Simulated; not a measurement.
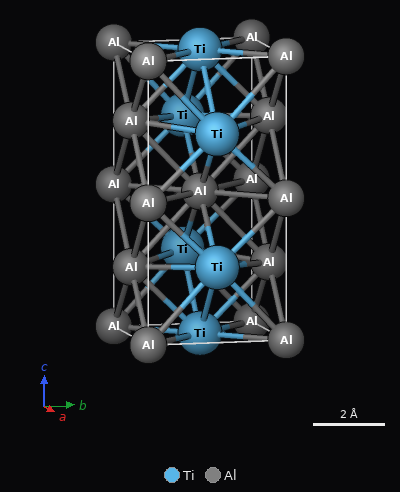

The input geometry (ball-and-stick view of the cell of the calculation, seen slightly off an axis).

## Geometry relaxation, with input and output: Ti3Al5 (part 1 of 2)

Ti3Al5 (8 atoms in the cell), computed with DFT r2SCAN, scalar-relativistic, plane waves, PAW, no spin polarisation.

The structure derives from a Materials Project entry. It belongs to a series of runs on one base structure; here: structure listed in a database for this formula (Pmmm, No. 47).

## What the program printed
```
Engine: dft, x86_64-unknown-linux-gnu
Pseudopotentials: kind: paw
Pseudopotential: Ti, paw, valence charge 12, recommended cutoff 500 eV (meta_gga), Ti.paw
Pseudopotential: Al, paw, valence charge 3, recommended cutoff 500 eV (meta_gga), Al.paw
Functional definition: r2SCAN
  parameter k0 = 0.174
  parameter k1 = 0.065
  parameter a1 = 4.9479
  exchange = r2scan_x(k0 = k0, k1 = k1, a1 = a1)
  correlation = r2scan_c
Crystal: 8 atoms, lattice volume = 126.572 Å³
Basis set: ecut = 500 eV, 3201 PW (Γ), exchange–correlation on 120×120×240 points (64 copies of the dense FFT grid, shifted against one another)
Bands: 34, of which v1, the nominal top of the filled ones, is band 26 counted from 1 (25 counted from 0)
Symmetry: 8 space group operations
Space group: Pmmm (ITA 47), of the structure as read, at distance tolerance 5.0e-5 Å
k-points: 144 of 600
Non-local potential: Ti, projectors of the file, l = 0: 3, l = 1: 2, l = 2: 3, l = 3: 1
Non-local potential: Al, projectors of the file, l = 0: 2, l = 1: 2, l = 2: 1
PAW form: soft (Blöchl's): semilocal exchange-correlation on the pseudo side does not see the compensation charge
PAW frozen core: Ti, regenerated for the run's functional (the file was generated under x = pbe(κ = 0.804, μ = 0.2195149727645171), c = pbe(β = 0.06672455060314922))
PAW frozen core: Al, regenerated for the run's functional (the file was generated under x = pbe(κ = 0.804, μ = 0.2195149727645171), c = pbe(β = 0.06672455060314922))
PAW one-centre angular grid: Ti, 590 points (default); XC on 160 Gauss nodes
PAW one-centre angular grid: Al, 302 points (default); XC on 160 Gauss nodes
Initial density: superposition of atomic densities (neutral atoms: chi_scale 0, normalization atom), corrected by the library's trained network
Initial wavefunctions: pseudopotential atomic-orbital guess
Functional: x = r2scan, c = r2scan; τ floored in thin density (d = 2e-4 eV/Å³)
SCF iter   1: F=—  HF=-10218.724086 eV  |F-HF|=—  |Δ(HF+E_count)|=         —  Δρ=1.20e-2  dr2=2.47e-1  dr2_τ=6.83e-2  ethr=1.77e-3  ⟨swp⟩=6.6  Hψ=22844  notcnv=0
preconditioner: auto → Kerker (q_TF=auto, 2.345 Å⁻¹)  [metal: Δε(μ)=0.002 eV  Ē_g=5.054 eV  σ=0.100 eV  W_gap=0.01  n_scr=30 (ndim 8)  ℏωp=17.2 eV  f_vac=0.000  D(μ)=4.21/eV (n_scr^D=38)]
SCF iter   2: F=—  HF=-10218.832375 eV  |F-HF|=—  |Δ(HF+E_count)|=   1.08e-1  Δρ=7.03e-3  dr2=9.03e-2  dr2_τ=7.97e-3  ethr=4.84e-4  ⟨swp⟩=2.6  Hψ=10415  notcnv=0  defer=276
SCF iter   3: F=—  HF=-10218.826897 eV  |F-HF|=—  |Δ(HF+E_count)|=   5.48e-3  Δρ=3.63e-3  dr2=4.10e-2  dr2_τ=1.10e-3  ethr=1.77e-4  ⟨swp⟩=2.1  Hψ=6516  notcnv=0  defer=276
SCF iter   4: F=—  HF=-10218.825028 eV  |F-HF|=—  |Δ(HF+E_count)|=   1.87e-3  Δρ=1.83e-3  dr2=6.71e-3  dr2_τ=1.92e-4  ethr=8.04e-5  ⟨swp⟩=1.8  Hψ=4867  notcnv=0  defer=276
SCF iter   5: F=—  HF=-10218.824262 eV  |F-HF|=—  |Δ(HF+E_count)|=   7.66e-4  Δρ=4.54e-4  dr2=5.16e-4  dr2_τ=6.17e-6  ethr=1.32e-5  ⟨swp⟩=2.4  Hψ=6612  notcnv=0  defer=276
SCF iter   6: F=—  HF=-10218.824174 eV  |F-HF|=—  |Δ(HF+E_count)|=   8.85e-5  Δρ=1.31e-4  dr2=5.32e-5  dr2_τ=1.14e-6  ethr=1.01e-6  ⟨swp⟩=2.1  Hψ=6279  notcnv=0  defer=276
SCF iter   7: F=—  HF=-10218.824167 eV  |F-HF|=—  |Δ(HF+E_count)|=   6.11e-6  Δρ=1.95e-5  dr2=4.57e-7  dr2_τ=1.12e-8  ethr=1.04e-7  ⟨swp⟩=2.1  Hψ=5554  notcnv=0  defer=275
SCF iter   8: F=-10218.824168 eV  HF=-10218.824168 eV  |F-HF|=1.44e-8  |Δ(HF+E_count)|=   3.71e-7  Δρ=4.83e-6  dr2=3.63e-8  dr2_τ=1.33e-9  ethr=1.96e-10  ⟨swp⟩=13.2  Hψ=31814  notcnv=0
SCF 1 converged in 8 iterations: F = -10218.824168 eV  dr2 = 3.63e-8
  greatest PAW one-centre occupation: 1.001 electrons in one spin orbital (limit 2), on the Ti atom at site 2 (counted from 0), in its partial waves of l = 1
relax step   1: F+E_penalty+E_count = -10218.82416778 eV  Δ(F+E_penalty+E_count) = +0.000e0 eV  max|allowed force component| = 1.158e-2 eV/Å  Δτ_max = 0.0000 Å  P = +0.083 GPa  Ω = 126.572 Å³  (8 SCF iters, dr2 threshold 1.00e-7 eV, accepted)
Crystal: 8 atoms, lattice volume = 126.680 Å³
Basis set: ecut = 500 eV, 3193 PW (Γ), exchange–correlation on 120×120×240 points (64 copies of the dense FFT grid, shifted against one another)
Initial density: handed on by an earlier stage of this run
Initial wavefunctions: those handed on with the density
iter 1 solved again at ethr=8.19e-7 eV; its pass at ethr=3.10e-3 eV (dr2=4.17e-4 eV) is discarded
SCF iter   1: F=—  HF=-10218.823541 eV  |F-HF|=—  |Δ(HF+E_count)|=         —  Δρ=4.53e-4  dr2=4.27e-4  dr2_τ=1.17e-3  ethr=8.19e-7  ⟨swp⟩=2.1  Hψ=23908  notcnv=0
preconditioner: auto → Kerker (q_TF=auto, 2.344 Å⁻¹)  [metal: Δε(μ)=0.016 eV  Ē_g=4.986 eV  σ=0.100 eV  W_gap=0.09  n_scr=30 (ndim 8)  ℏωp=17.1 eV  f_vac=0.000  D(μ)=4.31/eV (n_scr^D=38)]
SCF iter   2: F=—  HF=-10218.824488 eV  |F-HF|=—  |Δ(HF+E_count)|=   9.47e-4  Δρ=2.91e-4  dr2=1.20e-4  dr2_τ=9.43e-6  ethr=8.19e-7  ⟨swp⟩=2.0  Hψ=8127  notcnv=0
SCF iter   3: F=—  HF=-10218.824486 eV  |F-HF|=—  |Δ(HF+E_count)|=   2.24e-6  Δρ=1.84e-4  dr2=1.06e-4  dr2_τ=3.09e-6  ethr=2.36e-7  ⟨swp⟩=2.0  Hψ=5836  notcnv=0
SCF iter   4: F=—  HF=-10218.824482 eV  |F-HF|=—  |Δ(HF+E_count)|=   3.88e-6  Δρ=4.59e-5  dr2=6.05e-6  dr2_τ=2.11e-7  ethr=2.07e-7  ⟨swp⟩=1.8  Hψ=5059  notcnv=0
SCF iter   5: F=-10218.824482 eV  HF=-10218.824482 eV  |F-HF|=6.05e-8  |Δ(HF+E_count)|=   6.50e-8  Δρ=1.65e-5  dr2=2.34e-7  dr2_τ=1.79e-8  ethr=5.53e-10  ⟨swp⟩=6.9  Hψ=29077  notcnv=0
SCF 2 converged in 5 iterations: F = -10218.824482 eV  dr2 = 2.34e-7
relax step   2: F+E_penalty+E_count = -10218.82448180 eV  Δ(F+E_penalty+E_count) = -3.140e-4 eV  max|allowed force component| = 7.807e-3 eV/Å  Δτ_max = 0.0026 Å  P = -0.015 GPa  Ω = 126.680 Å³  energy of the carried Pulay correction = -2.695e-5 eV  (5 SCF iters, dr2 threshold 2.82e-7 eV, accepted)
Crystal: 8 atoms, lattice volume = 126.669 Å³
iter 1 solved again at ethr=1.28e-7 eV; its pass at ethr=3.10e-3 eV (dr2=6.51e-5 eV) is discarded
SCF iter   1: F=—  HF=-10218.824443 eV  |F-HF|=—  |Δ(HF+E_count)|=         —  Δρ=1.73e-4  dr2=6.54e-5  dr2_τ=1.63e-4  ethr=1.28e-7  ⟨swp⟩=2.0  Hψ=23467  notcnv=0
preconditioner: auto → Kerker (q_TF=auto, 2.344 Å⁻¹)  [metal: Δε(μ)=0.017 eV  Ē_g=4.986 eV  σ=0.100 eV  W_gap=0.09  n_scr=30 (ndim 8)  ℏωp=17.1 eV  f_vac=0.000  D(μ)=4.37/eV (n_scr^D=38)]
SCF iter   2: F=—  HF=-10218.824573 eV  |F-HF|=—  |Δ(HF+E_count)|=   1.30e-4  Δρ=1.12e-4  dr2=1.76e-5  dr2_τ=1.51e-6  ethr=1.28e-7  ⟨swp⟩=2.0  Hψ=7800  notcnv=0
SCF iter   3: F=—  HF=-10218.824564 eV  |F-HF|=—  |Δ(HF+E_count)|=   9.64e-6  Δρ=6.57e-5  dr2=1.36e-5  dr2_τ=3.88e-7  ethr=3.44e-8  ⟨swp⟩=2.0  Hψ=5840  notcnv=0
SCF iter   4: F=—  HF=-10218.824563 eV  |F-HF|=—  |Δ(HF+E_count)|=   4.04e-7  Δρ=2.14e-5  dr2=1.63e-6  dr2_τ=2.33e-8  ethr=2.66e-8  ⟨swp⟩=1.2  Hψ=4935  notcnv=0
SCF iter   5: F=—  HF=-10218.824563 eV  |F-HF|=—  |Δ(HF+E_count)|=   3.20e-8  Δρ=4.95e-6  dr2=8.41e-8  dr2_τ=2.19e-9  ethr=3.20e-9  ⟨swp⟩=1.8  Hψ=5535  notcnv=0
SCF iter   6: F=-10218.824563 eV  HF=-10218.824563 eV  |F-HF|=2.30e-9  |Δ(HF+E_count)|=   8.06e-9  Δρ=2.39e-6  dr2=6.16e-9  dr2_τ=6.40e-10  ethr=6.09e-11  ⟨swp⟩=7.2  Hψ=23602  notcnv=0
SCF 3 converged in 6 iterations: F = -10218.824563 eV  dr2 = 6.16e-9
relax step   3: F+E_penalty+E_count = -10218.82456309 eV  Δ(F+E_penalty+E_count) = -8.129e-5 eV  max|allowed force component| = 5.776e-4 eV/Å  Δτ_max = 0.0011 Å  P = -0.004 GPa  Ω = 126.669 Å³  energy of the carried Pulay correction = -2.415e-5 eV  (6 SCF iters, dr2 threshold 3.10e-8 eV, accepted)
Initial wavefunctions: pseudopotential atomic-orbital guess (no wavefunctions were taken with the density)
iter 1 solved again at ethr=3.69e-7 eV; its pass at ethr=3.10e-3 eV (dr2=1.88e-4 eV) is discarded
SCF iter   1: F=—  HF=-10218.824588 eV  |F-HF|=—  |Δ(HF+E_count)|=         —  Δρ=2.46e-5  dr2=2.08e-8  dr2_τ=3.18e-8  ethr=3.69e-7  ⟨swp⟩=2.9  Hψ=33766  notcnv=0
eigensolver tolerance schedule: the retry pair's looser diagonalisation over-reported the residual by 9064.14 of it (diagonalisation noise at an unbounded share of the residual, at the tolerance the schedule requests for it); recorded, not acted on — ethr = c·dr2/N_el stays at c = 1.0e-1
preconditioner: auto → Kerker (q_TF=auto, 2.344 Å⁻¹)  [metal: Δε(μ)=0.017 eV  Ē_g=4.986 eV  σ=0.100 eV  W_gap=0.09  n_scr=30 (ndim 8)  ℏωp=17.1 eV  f_vac=0.000  D(μ)=4.36/eV (n_scr^D=38)]
SCF iter   2: F=—  HF=-10218.824593 eV  |F-HF|=—  |Δ(HF+E_count)|=   4.24e-6  Δρ=1.25e-5  dr2=5.82e-9  dr2_τ=3.61e-8  ethr=4.07e-11  ⟨swp⟩=2.8  Hψ=8337  notcnv=0
SCF iter   3: F=—  HF=-10218.824593 eV  |F-HF|=—  |Δ(HF+E_count)|=   6.54e-7  Δρ=1.49e-6  dr2=5.54e-9  dr2_τ=2.57e-10  ethr=1.14e-11  ⟨swp⟩=2.0  Hψ=8172  notcnv=0
SCF iter   4: F=—  HF=-10218.824593 eV  |F-HF|=—  |Δ(HF+E_count)|=  4.07e-10  Δρ=4.81e-7  dr2=3.35e-10  dr2_τ=2.53e-11  ethr=1.09e-11  ⟨swp⟩=2.0  Hψ=5346  notcnv=0
SCF iter   5: F=—  HF=-10218.824593 eV  |F-HF|=—  |Δ(HF+E_count)|=  6.18e-11  Δρ=3.34e-7  dr2=1.50e-10  dr2_τ=1.55e-11  ethr=1.00e-12  ⟨swp⟩=2.2  Hψ=6576  notcnv=0
SCF iter   6: F=-10218.824593 eV  HF=-10218.824593 eV  |F-HF|=9.09e-12  |Δ(HF+E_count)|=  1.27e-10  Δρ=1.35e-7  dr2=2.34e-11  dr2_τ=1.23e-12  ethr=1.00e-12  ⟨swp⟩=5.4  Hψ=19225  notcnv=0
SCF 4 converged in 6 iterations: F = -10218.824593 eV  dr2 = 2.34e-11
relax step   4: F+E_penalty+E_count = -10218.82459329 eV  Δ(F+E_penalty+E_count) = -3.020e-5 eV  max|allowed force component| = 5.864e-4 eV/Å  Δτ_max = 0.0000 Å  P = -0.004 GPa  Ω = 126.669 Å³  stress off target by 6.03e-3 GPa  SCF on the basis re-selected at this cell (its energy is not comparable with the rows above)  (6 SCF iters)
```

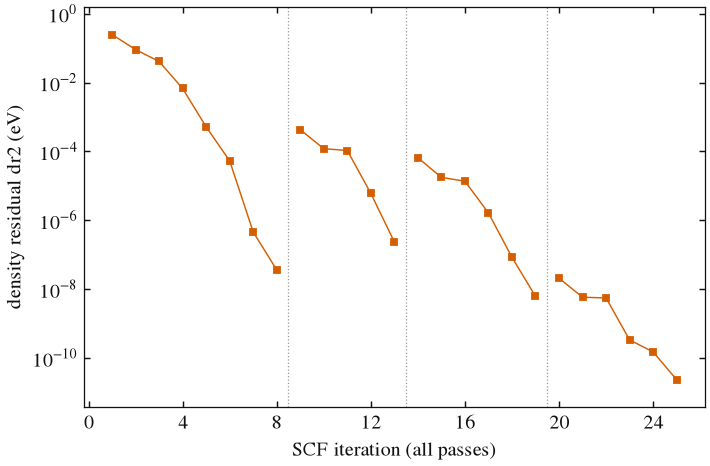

Convergence of the self-consistent field: density residual dr2 against the SCF iteration. The dotted lines part the SCF passes of the relaxation: geometry steps, rejected trials and re-solves on a re-selected basis. The passes take 8, 5, 6 and 6 iterations.

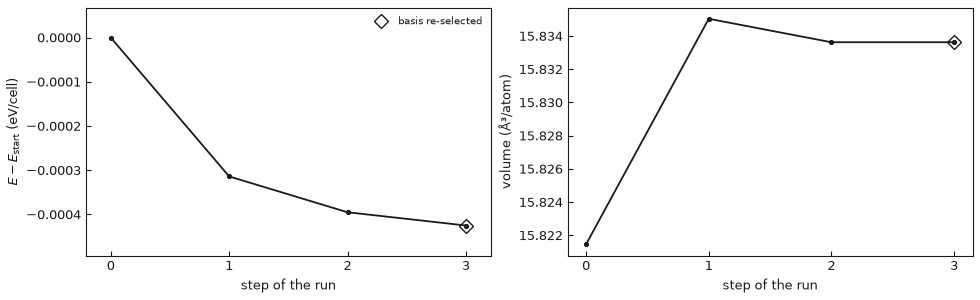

Progress of the relaxation, step by step (the first geometry is step 0 here and step 1 in the log). After 2 geometry steps the energy has fallen by 0.4 meV per cell of the calculation. The largest force component goes from 0.012 to 0.00059 eV/Å. Pressure: 0.08 GPa at the start and 0.00 GPa at the end. The atoms keep their places relative to the cell (all moves are under 0.005 Å). A last SCF at the same geometry on a re-selected plane-wave basis shifts the energy by next to nothing (0.0 meV per cell of the calculation).

```
basis re-selected at this cell: Δ(F+E_penalty+E_count) = -3.020e-5 eV, ΔP = +0.000 GPa vs the last step (what re-selecting the basis moved, of the pressure what is left beyond the Pulay correction that the steps carried, after the strain that the cell walked since its last selection, with what the two solves' SCF thresholds leave and, on support functions, any second-order correction that the steps lacked; it is no measure of the basis error at this ecutwfc). This SCF's stress stands 6.03e-3 GPa from its target on what of the cell is left free (relax.cell.stress_tol is 5.00e-2 GPa) and its largest allowed force component is 5.86e-4 eV/Å (relax.f_tol is 1.00e-2 eV/Å): within both
SCF converged after 6 iterations
Free energy (F): -10218.824593 eV
Harris-Foulkes:  -10218.824593 eV  (|F-HF|=9.09e-12)
Internal energy: -10218.802812 eV  (E = F + TS)
E sigma→0 (E₀):  -10218.813703 eV
Entropy (-TS):   -0.021781 eV (-2.723 meV/atom)
Fermi energy:    10.593802 eV
--- Per-component energies (eV) ---
  E_band       = -523.221547
  E_kinetic    = 939.763588
  E_local      = -3506.190969  (includes V_loc(G=0)·N_el)
  E_nonlocal   = 73.479361
  E_hartree    = 1527.541942
  E_xc         = -465.555719
  E_vxc        = -558.167999  (∫ρ·V_xc dr)
  E_paw        = -5538.312540  (= ΣΔE_a)
  E_vpaw       = -560.590679  (= ΣTr[D̂ρ^β])
  E_aug_tail   = 0.000272  (compensation charges beyond the density's cutoff)
  E_vtau       = 33.401098  (kinetic-family band-sum trace: ∫τ·v_τ [+ j·A + Jᵃ·Aᵃ] dr)
  E_ewald      = -3248.467834
  E_core_change = -1.060912  (= ΣΔE_core)
  E_smearing   = -0.021781  (= −TS)
  E_closure    = 0.000000  (closes the sum)
  Σ components = -10218.824593   (vs F -10218.824593, Δ=0.00e0)
```

The r2SCAN cell relaxation behind this (8 atoms in its input) took 2.5 min (wall time) on one thread of Intel Xeon 6975P-C (Granite Rapids), with a peak memory of 1 GiB. Command: `dft run input.yaml --threads 1 --pin off --max-ram 2560MiB --backend cpu --events-out ev --progress --plain --runs-dir out`. The host was shared, and the program was a development build.
